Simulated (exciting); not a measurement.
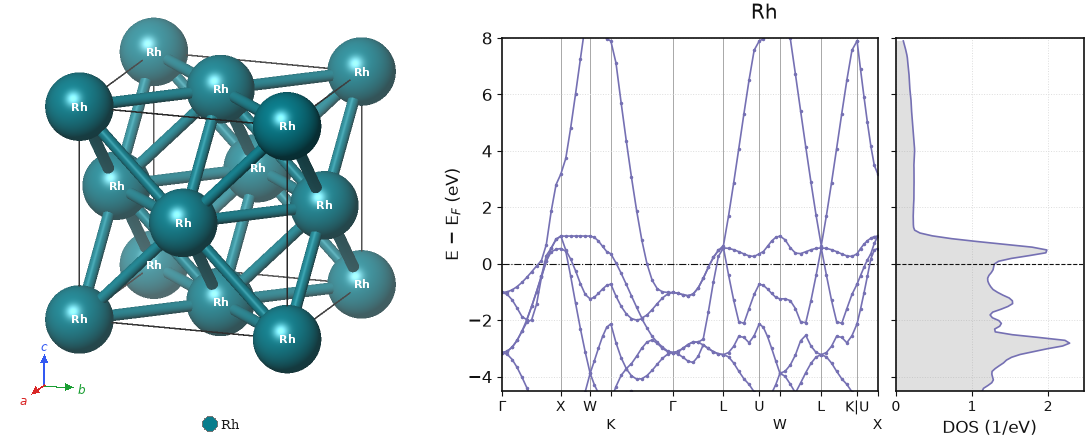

Band structure and density of states, beside the structure. Energies are counted from the Fermi level.

Structure: fcc Rh, space group Fm-3m (No. 225), 1 atom in the primitive cell; cubic a = 3.796 Å.

Level of theory: PBEsol, all-electron LAPW+lo, shipped species files, valence relativity iora*, no spin polarisation, no spin-orbit coupling, 12×12×12 k mesh, Fermi-Dirac smearing of 0.05 eV; code exciting sodium.

Does this material conduct, going by its bands?

Answer. A metal: 4 bands cross the Fermi level along this path.

On which lines of the path do bands cross the Fermi level?

Answer. Bands cross the Fermi level on Γ–X, X–W, K–Γ, Γ–L, L–U, W–L, L–K and U–X, and not on W–K and U–W.

What is the density of states at the Fermi level?

Answer. The density of states at the Fermi level is about 1.3 per eV and cell (mean within 0.25 eV).

Bands are joined in order of energy, so crossings between the computed points show as kinks or gaps.

Timing: the PBEsol band structure behind this took 31 s on one thread of Intel Xeon Platinum 8488C (Sapphire Rapids). Launch command: `OMP_NUM_THREADS=1 exciting_smp`. The host was shared with other jobs.
